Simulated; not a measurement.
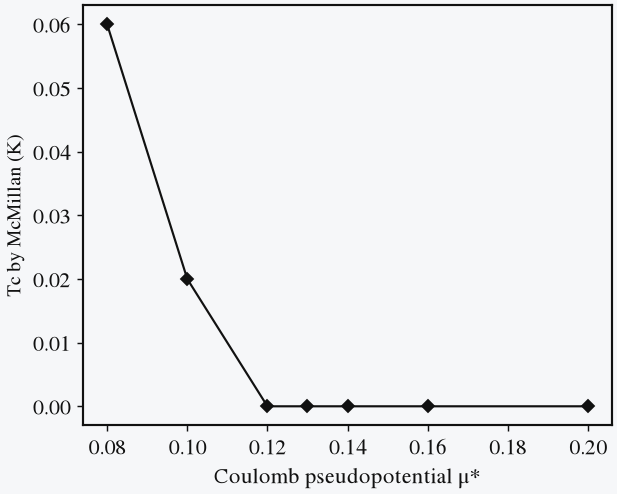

Tc by McMillan against Coulomb pseudopotential μ* for PIr₂, space group Fm-3m (No. 225).

The Tc by Allen–Dynes equals the Tc by McMillan.

The Tc by McMillan falls from 0.06 K at Coulomb pseudopotential μ* 0.08 to 0.00 K at 0.20. The electron-phonon coupling λ is 0.264. The logarithmic mean phonon energy is 13 meV. The density of states at the Fermi level, per spin, is 0.397 1/eV/cell.

Calculation: plane-wave density functional theory, PAW datasets, Methfessel-Paxton smearing 0.2 eV: electron-phonon coupling from a displaced supercell and closed forms of the transition temperature against the Coulomb pseudopotential; spin fluctuations left out. Level: PBEsol, no spin polarisation.

- PAW set: soft_2
- wave cutoff: 420 eV
- k mesh: 10×10×10
- supercell: (2, 2, 2)
- fine mesh: 20×20×20

Cell as given: a = 3.912 Å, b = 3.912 Å, c = 3.912 Å, α = 60.00°, β = 60.00°, γ = 60.00°; 3 atoms.

Keep in mind: no spin-orbit coupling, which matters for these elements; not converged in the fine mesh; small supercell, couplings not converged in it.

Time and hardware: the PBEsol phonon run behind this needed 2.2 min (wall time) on 8 threads of Arm Neoverse V1, with a peak memory of 3.3 GiB. Command: `dft run input.yaml --threads 8 --pin off --max-ram 15360MiB --backend cpu --events-out ev --progress --plain --runs-dir out`. The host was shared, so the time is rough. The program was a development build.
